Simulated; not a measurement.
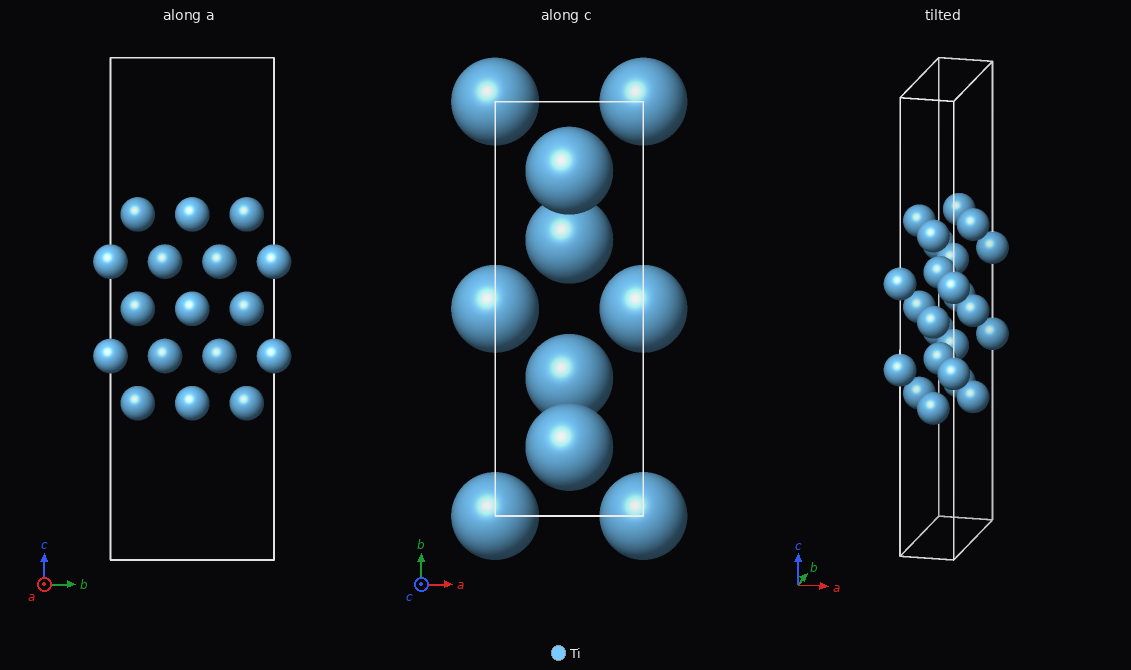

The crystal in a spheres-only representation, seen along the a axis, along the c axis and slightly off an axis. The parallelepiped is the simulation cell. Cell: a = 2.799 Å, b = 7.821 Å, c = 24.031 Å, α = 90.00°, β = 90.00°, γ = 90.00°.

- The element is titanium.
- The cell holds 15 atoms.

Origin of the cell: a structure based on an entry of the Materials Project, from which, or from its relaxed cell, a slab was cut. Earlier steps of the study, as a rule a relaxation of our own, may have changed the cell and positions, so they can lie some per cent off the listed ones. It went into a calculation with the program.

Time and hardware: the PBEsol single point behind this took 2.4 min of wall time on 2 threads of Intel Xeon at 2.5 GHz (Skylake/Cascade Lake). Shared host; development build.
